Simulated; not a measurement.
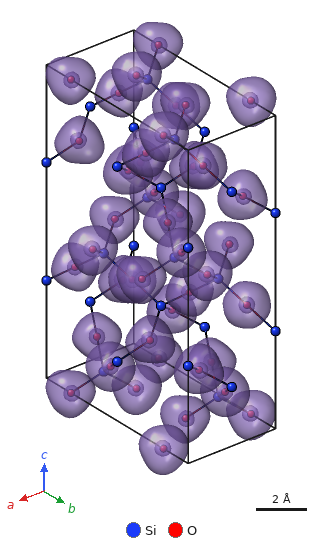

Figure 1: SiO$_{2}$. Isosurface of the electron localisation function at 0.65 (purple), seen at an oblique angle. Only the valence region is drawn (cores and ρ < 0.01 e/Å³ removed). Sticks mark near contacts.

Space group Fddd; a cell that goes back to a database of computed crystals (as listed there, or changed since), not necessarily the ambient phase; computed pressure about 15 GPa in this cell.

These are results of an electronic-structure code, DFT r2SCAN, scalar-relativistic, plane waves, PAW, not measurements.

Core electrons are frozen (PAW), and the valence fields are smoothed inside the atomic spheres.

### Describe the localisation domains.

At this value the surface marks out 32 regions on O in which the atom's valence shell and bonds are merged, counted in one cell of 48 atoms. Regions shared between cells count once. Profiles from the grid: Si–O (1.56 Å): the ELF peaks at about 0.85 between the atoms, as expected for a short, strongly polar bond.

### Does the calculation make it a metal, or give it a gap?

It is gapped, with a Kohn–Sham gap of 6.7 eV on the k-point mesh, an upper bound to the gap of this method.

Time and hardware: the run behind this (12 atoms in its input) took 3.1 min (wall time) on 2 threads of Arm Neoverse V1, with a peak memory of 1.3 GiB. The command was `dft run input.yaml --threads 2 --pin off --max-ram 5120MiB --backend cpu --events-out ev --progress --plain --runs-dir out`. The host was shared, so the time is rough. The program was a development build.
